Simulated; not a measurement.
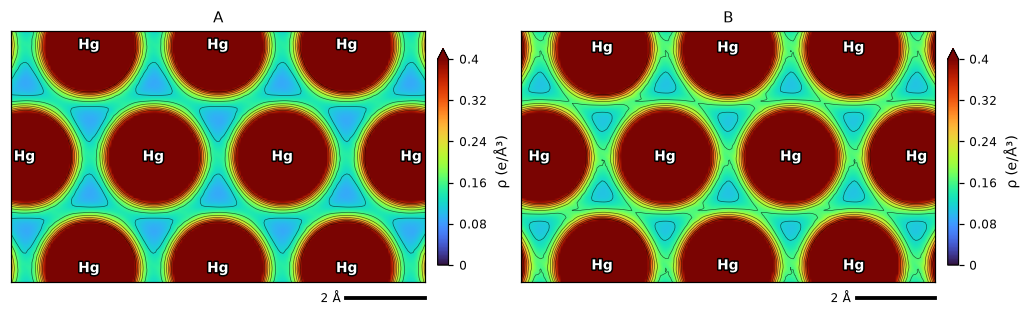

Hg. The valence charge density (pseudo) of two cells that differ in size and shape, on the (001) plane of each (indices in the axes of the calculation cell), at one length scale and on one colour scale: A has 26.8 Å³ an atom and B 24.7.

Computed with an electronic-structure code, DFT PBEsol+D3(BJ), scalar-relativistic, plane waves, PAW.

The larger cell:

```
Hg
1.0
     3.27230    0.00000    0.00000
    -1.63615    2.83389    0.00000
     0.00000    0.00000    5.78340
Hg
2
Direct
  0.66667 0.33333 0.75000
  0.33333 0.66667 0.25000
```

The smaller cell: a = 3.194 Å, b = 3.194 Å, c = 5.601 Å, α = 90.00°, β = 90.00°, γ = 120.00°.

**What changes from the larger cell to the smaller?**

From the larger cell to the smaller, the shortest Hg–Hg contact goes from 3.27 to 3.19 Å, and the density at its midpoint from 0.14 to 0.16 e/Å³; the pressure goes from −4.6 to −4.0 GPa.

Time and hardware: of two timed runs behind this (PBEsol+D3(BJ) single point; inputs of 2 atoms), the shorter took 3.8 s of wall time and the longer 4.4 s, on one thread of AMD EPYC 9R45 (Zen 5). The hosts were shared, so the times are rough. The program was a development build.
